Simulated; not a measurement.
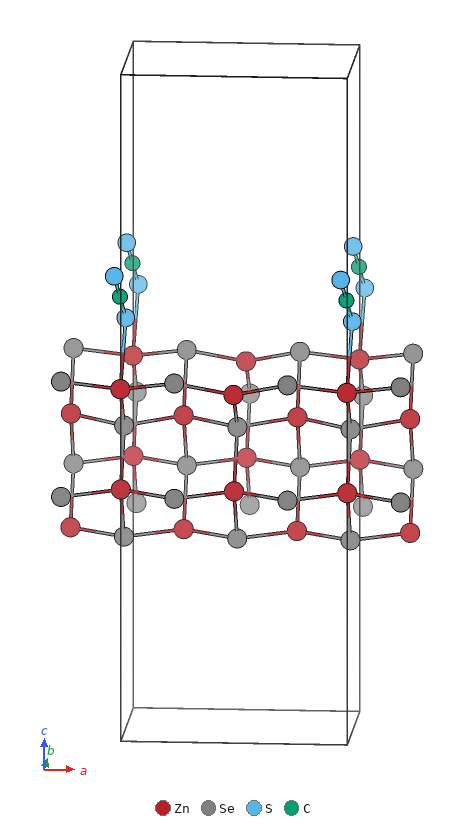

The crystal in a ball-and-stick representation, seen from the side at a slight tilt. The parallelepiped is the simulation cell. Neighbours across the faces are drawn wherever a bond reaches them.

Zn$_{8}$CSe$_{8}$S$_{2}$, a = 8.00 Å, b = 5.65 Å, c = 24.00 Å, α = 90.00°, β = 90.00°, γ = 90.00°.

Computational set-up: DFT PBE+D3(BJ), scalar-relativistic, plane waves, PAW, a plane-wave cutoff of 420 eV, a 2×3×1 sampling of the Brillouin zone, Gaussian smearing of 0.05 eV, no spin polarisation.

What is the electronic character?

Answer. A semiconductor at this level, with a gap of 1.42 eV on the k-mesh (the true edges may lie between mesh points, so the gap can be somewhat smaller).

Source of the structure: a structure as deposited in the Crystallography Open Database, from which, or from its relaxed cell, a slab was cut and an adsorbate added. The atoms were relaxed in a fixed cell with DFT PBE+D3(BJ), scalar-relativistic, plane waves, PAW, but for eight held in place.

Some atoms were held in place while the others relaxed, and force components of up to 1.0 eV/Å remain on the held ones.

Cost: the PBE+D3(BJ) relaxation behind this (19 atoms in its input) took 9.9 min of wall time on 4 threads of Arm Neoverse V2, with a peak memory of 2.5 GiB. Command: `dft run input.yaml --threads 4 --pin off --max-ram 10240MiB --backend cpu --events-out ev --progress --plain --runs-dir out`. The host was shared, and the program was a development build.
